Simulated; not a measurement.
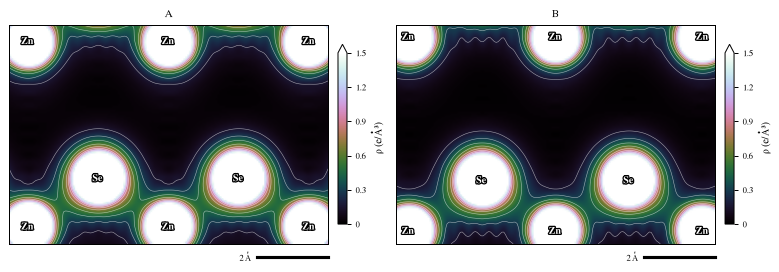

ZnSe. The valence electron density of two cells that differ in size, on the (010) plane of each (indices in the axes of the calculation cell), at one length scale and on one colour scale; one has 19.9 and the other 22.8 Å³ an atom.

The calculation used DFT LDA, scalar-relativistic, plane waves, PAW.

The density is the valence pseudo-density of a PAW calculation; it isn't the true density close to the nuclei.

The larger cell:

```cif
data_structure
_symmetry_space_group_name_H-M 'P 1'
_symmetry_Int_Tables_number 1
_cell_length_a 4.1030
_cell_length_b 4.1030
_cell_length_c 5.4152
_cell_angle_alpha 90.000
_cell_angle_beta 90.000
_cell_angle_gamma 90.000
_cell_volume 91.16
loop_
_atom_site_label
_atom_site_type_symbol
_atom_site_fract_x
_atom_site_fract_y
_atom_site_fract_z
_atom_site_occupancy
Zn1 Zn 0.00000 0.00000 0.00000 1
Zn2 Zn 0.50000 0.50000 0.00000 1
Se1 Se 0.00000 0.50000 0.26083 1
Se2 Se 0.50000 0.00000 0.73917 1
```

The smaller cell: a = 3.920 Å, b = 3.920 Å, c = 5.173 Å, α = 90.00°, β = 90.00°, γ = 90.00°.

### Which is the denser cell? Describe the effect of the change.

Panel A is the smaller cell, by 13 % in volume. From the larger cell to the smaller, the shortest Zn–Se contact goes from 2.49 to 2.38 Å, and the density at its midpoint from 0.42 to 0.51 e/Å³; the pressure goes from −2.1 to 9 GPa; the Kohn–Sham gap goes from 1.3 eV to 1.3 eV.

Timing: two timed runs behind this (LDA single point; inputs of 4 atoms) took 16 s of wall time each, on one thread of Intel Xeon Platinum 8259CL (Skylake/Cascade Lake). Launch command: `dft run input.yaml --threads 1 --pin off --max-ram 2048MiB --backend cpu --events-out ev --progress --plain --runs-dir out`. The hosts were shared with other jobs. The program was a development build.
